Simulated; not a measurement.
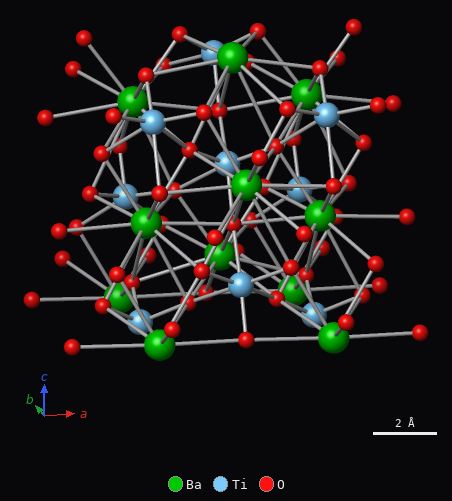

Starting frame of a dynamics run of a slab of BaTiO3(100) (30 atoms in the cell). Style: ball-and-stick. Shown: the simulation cell, with the vacuum cut short, slightly off an axis. Bonds to atoms that aren't drawn are left out.

All numbers below come from an electronic-structure code, DFT PBE, scalar-relativistic, plane waves, PAW.

The input:
```yaml
accuracy: low
crystal:
  lattice:
    - [5.657297, 0.0, 0.0]
    - [0.0, 6.956699, 0.0]
    - [0.0, 0.0, 20.967794]
  atoms:
    - { symbol: Ba, position: [0.0, 0.0, 0.0476922] }
    - { symbol: Ti, position: [0.5, 0.13971448, 0.125514] }
    - { symbol: O, position: [0.75683255, 0.00273968, 0.16019779] }
    - { symbol: O, position: [0.5, 0.0122333, 0.049063] }
    - { symbol: O, position: [0.24316745, 0.00273968, 0.16019779] }
    - { symbol: Ba, position: [0.0, 0.33406121, 0.21375821] }
    - { symbol: Ti, position: [0.0, 0.4864, 0.0476922] }
    - { symbol: O, position: [0.2456, 0.3455667, 0.0859503] }
    - { symbol: O, position: [0.5, 0.33555837, 0.20638862] }
    - { symbol: O, position: [0.7544, 0.3455667, 0.0859503] }
    - { symbol: Ba, position: [0.5, 0.65964103, 0.13452373] }
    - { symbol: Ti, position: [0.0, 0.84385815, 0.21746586] }
    - { symbol: O, position: [0.24306156, 0.67542359, 0.23676242] }
    - { symbol: O, position: [0.0, 0.68755685, 0.0947441] }
    - { symbol: O, position: [0.75693844, 0.67542359, 0.23676242] }
    - { symbol: Ba, position: [0.5, 0.00675813, 0.29133825] }
    - { symbol: Ti, position: [0.0, 0.16813865, 0.38321254] }
    - { symbol: O, position: [0.26038507, 0.02095948, 0.40660839] }
    - { symbol: O, position: [0.0, -0.00038463, 0.28443245] }
    - { symbol: O, position: [0.73961493, 0.02095948, 0.40660839] }
    - { symbol: Ba, position: [0.5, 0.35014771, 0.46521538] }
    - { symbol: Ti, position: [0.5, 0.48044519, 0.29021279] }
    - { symbol: O, position: [0.74699639, 0.34547428, 0.32412055] }
    - { symbol: O, position: [0.0, 0.33695698, 0.4439955] }
    - { symbol: O, position: [0.25300361, 0.34547428, 0.32412055] }
    - { symbol: Ba, position: [0.0, 0.66511736, 0.37874796] }
    - { symbol: Ti, position: [0.5, 0.81480248, 0.43834379] }
    - { symbol: O, position: [0.72417839, 0.68604547, 0.47958999] }
    - { symbol: O, position: [0.5, 0.67762026, 0.35834946] }
    - { symbol: O, position: [0.27582161, 0.68604547, 0.47958999] }
basis:
  ecutwfc: 420.0
kpoints:
  mp_grid: { grid: [2, 2, 1] }
hamiltonian:
  xc: pbe
scf:
  occupations: { method: fermi_dirac, width: 0.05 }
  lower_state_search: "off"
md:
  timestep: 1
  n_steps: 300
  ensemble: nvt_langevin
  temperature: 1200.0
  initial_velocities: maxwell_boltzmann
  seed: 58012
  friction: 0.005
  constraints: [{ sites: [0, 3, 6, 7, 9] }]
```

Run as
```bash
dft run input.yaml --threads 4 --pin off --max-ram 10240MiB --backend cpu --events-out ev --progress --plain --runs-dir out
```

> Predict how the run goes.

The mean temperature in the second half is 1121 K (standard deviation 158 K). The temperature is still climbing (859 K in the second quarter, 1222 K in the last), so the run isn't equilibrated. The potential energy is still drifting at the end, so the run hasn't reached equilibrium. The potential energy in the second half lies on average 124 meV per atom above the first frame. In the second half of the run the atoms are, in the root-mean-square, this far from where they began (common drift taken out): Ba 0.49 Å, O 0.48 Å, Ti 0.45 Å. Against the typical shortest distance between atoms in the first frame, about 1.9 Å these are wide excursions, but the first-neighbour bonds of the start all hold: the network flexes, or its layers or units shift against each other, without breaking.

Along the run (each row but the first and the last is the mean over the interval that it begins):

```csv
time (fs),potential energy (meV/atom),T (K)
0.0,0.0,1200
50.0,88.1,795
100.0,110.3,867
150.0,103.3,1035
200.0,129.8,1046
250.0,138.6,1283
300.0,148.7,1104
```

The paths of the atoms:

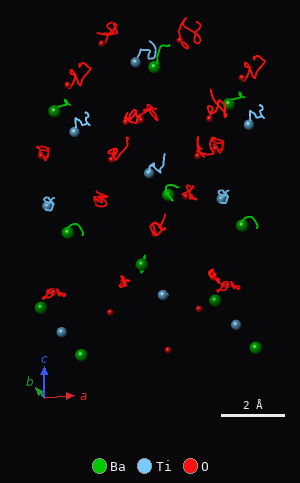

Limits of the set-up: the program's low-accuracy preset was used.

Cost: the PBE dynamics run behind this (30 atoms in its input) took 14 min of wall time on 4 threads of AMD EPYC 9R45 (Zen 5), with a peak memory of 2.9 GiB. The host was shared, so the time is rough. The program was a development build.
